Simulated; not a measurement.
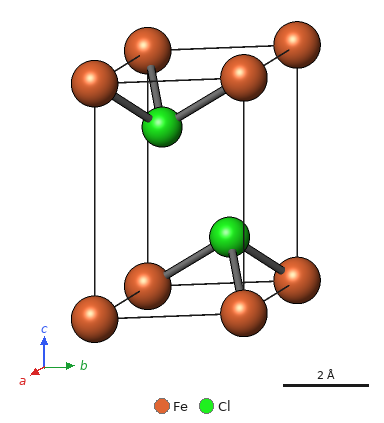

Structure drawing (ball-and-stick), viewed slightly off an axis. The conventional unit cell is drawn as a box.

Cell constants: a = 3.585 Å, b = 3.585 Å, c = 5.735 Å, α = 90.00°, β = 90.00°, γ = 120.00°.

What composition does the cell have?

Answer. FeCl2. The cell holds 1 Fe, 2 Cl, counting shared atoms by their share.

Identify the space group.

Answer. P-3m1 (No. 164), with Fe on 1a and Cl on 2d.

What is the name of this structure type?

Answer. Cadmium iodide (CdI₂, 1T) type.

What are the neighbours of Cl?

Answer. Three Fe in a trigonal pyramidal arrangement at about 2.5 Å.

In how many dimensions do the bonds extend?

Answer. The contacts within bonding distance build FeCl2 layers parallel to (001).

The structure was taken from a structure as deposited in the Crystallography Open Database. Earlier steps of the study may have refined or changed the cell and positions. The program was used for an electronic-structure calculation on it.

Run time: the run behind this (3 atoms in its input) needed 47 s of wall time on one thread (processor not recorded). The program was a development build.
